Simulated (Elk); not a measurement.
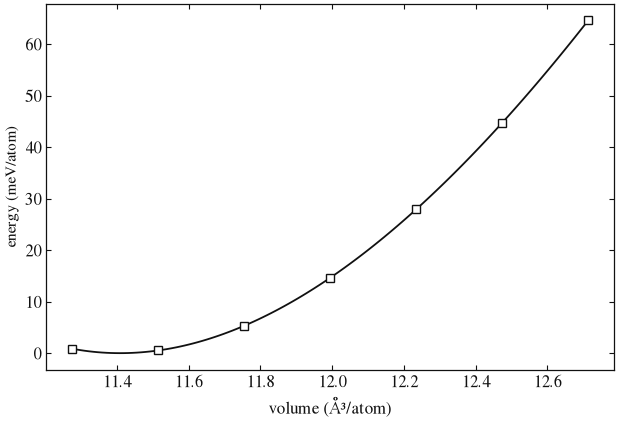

The figure shows the energy against volume for Cu, space group Cmcm (No. 63).

The given structure:
```
Cu
1.0
     1.21846   -3.97638    0.00000
     1.21846    3.97638    0.00000
     0.00000    0.00000    2.47550
Cu
2
Direct
  0.86613 0.13387 0.75000
  0.13387 0.86613 0.25000
```

How it was computed, with Elk 11.2.3 (patched build): all-electron LAPW DFT, no spin polarisation; energies at scaled volumes of the given cell, shape and fractions fixed, counted from the fit's minimum, third-order Birch-Murnaghan fit. Level: LDA.

k mesh 11×11×11; occupations Fermi–Dirac; smearing width 0.05 eV; potentials APW+lo converged; program settings rgkmax 10.

Give the values behind the plot as a table.

```
volume (Å³/atom)  energy (meV/atom)
           11.27               0.88
           11.51               0.52
           11.75               5.28
           11.99              14.59
           12.23              27.89
           12.47              44.70
           12.71              64.59
```

Keep in mind: the atomic fractions, and in a volume scan the shape, are frozen while scaling, which makes layered, chain and framework solids too stiff.

The LDA equation of state behind this (2 atoms in its input) needed 38 min (wall time) on 2 threads of Arm Neoverse V1. Command: `OMP_NUM_THREADS=2 elk`. The host was shared with other jobs.
